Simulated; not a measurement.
The structure in question:

```cif
data_structure
_symmetry_space_group_name_H-M 'P 1'
_symmetry_Int_Tables_number 1
_cell_length_a 3.2588
_cell_length_b 3.2588
_cell_length_c 3.2588
_cell_angle_alpha 90.000
_cell_angle_beta 90.000
_cell_angle_gamma 90.000
_cell_volume 34.61
loop_
_atom_site_label
_atom_site_type_symbol
_atom_site_fract_x
_atom_site_fract_y
_atom_site_fract_z
_atom_site_occupancy
Ti1 Ti 0.00000 0.00000 0.00000 1
Co1 Co 0.00000 0.50000 0.50000 1
Co2 Co 0.50000 0.00000 0.50000 1
Co3 Co 0.50000 0.50000 0.00000 1
```

Q: Characterise the structure given above.

A: The material is TiCo$_{3}$. The atoms follow space group Pm-3m (No. 221); the Bravais lattice is primitive cubic. The prototype is Cu₃Au (L1₂) type. With Z = 1, the cell contains 1 Ti, 3 Co. The coordination shell of Ti holds twelve Co in a cuboctahedral arrangement at 2.30 Å. Each Co atom is coordinated by eight Co and four Ti in a cuboctahedral arrangement (2.30 Å to Co, 2.30 Å to Ti). Not all metal-metal contacts are counted. The bonds build a three-dimensional framework.

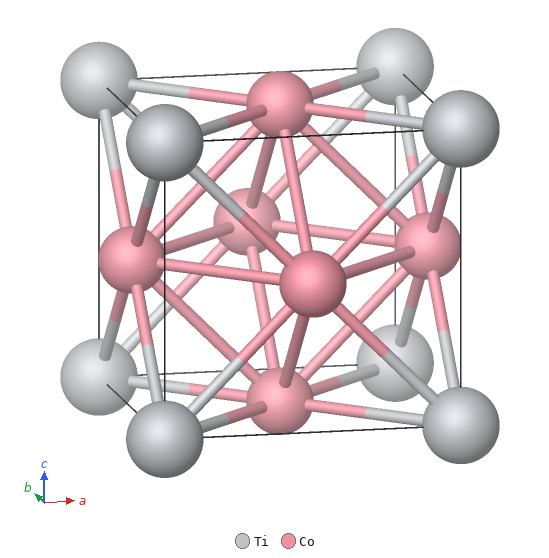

The crystal in a ball-and-stick representation, seen slightly off an axis. Thin lines show the conventional unit cell, with boundary atoms drawn in all their periodic places. Colours: titanium light grey, cobalt pink.

Provenance: a structure as deposited in the Crystallography Open Database. The cell was then strained or its atoms displaced on purpose. The program was used for an electronic-structure calculation on it.

At this level of theory the cell isn't at rest (compressed, at 96 GPa), so its distances can differ from those at equilibrium, the more so the softer the solid.

Run time: the run behind this (4 atoms in its input) took 2.6 s (wall time) on 2 threads of Arm Neoverse V2, with a peak memory of 0.37 GiB. Launch command: `dft run input.yaml --threads 2 --pin off --max-ram 6144MiB --backend cpu --events-out ev --progress --plain --runs-dir out`. The host was shared with other jobs. The program was a development build.
